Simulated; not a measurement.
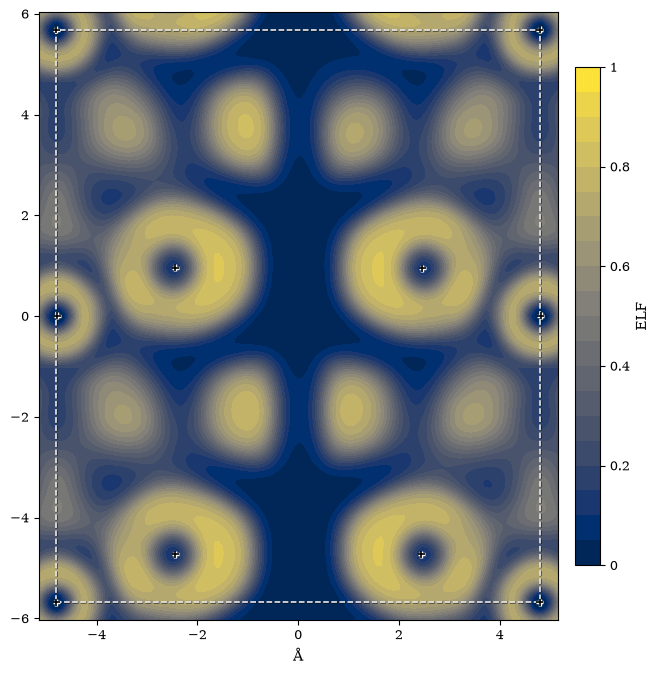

The electron localisation function on a plane through atoms (crosses mark nuclei in the plane).

All numbers below come from an electronic-structure code, DFT PBE+D3(BJ), scalar-relativistic, plane waves, PAW.

Candidates:
A. HW12Se24 (cell charge −1, with a compensating background) (cell with a defect), a = 9.60 Å, b = 9.60 Å, c = 9.60 Å, α = 72.58°, β = 72.58°, γ = 72.58°. 
B. HIr16Cl (slab), a = 5.43 Å, b = 5.43 Å, c = 25.42 Å, α = 90.00°, β = 90.00°, γ = 90.00°. Relaxed with some atoms or directions held in place (force components of up to 1.0 eV/Å remain); computed without spin polarisation.

Q: Which candidate gave the map?

A: Candidate A: HW12Se24 on the (101) plane of the calculation cell, which holds W and Se. W–Se (2.54 Å): the ELF is about 0.55 at the midpoint.

Of two timed runs behind this (PBE+D3(BJ) relaxation; inputs of 18 to 37 atoms), the shorter needed 3.1 min of wall time and the longer 16 min, on 4 threads of AMD EPYC 9R45 (Zen 5). The hosts were shared, so the times are rough. The program was a development build.
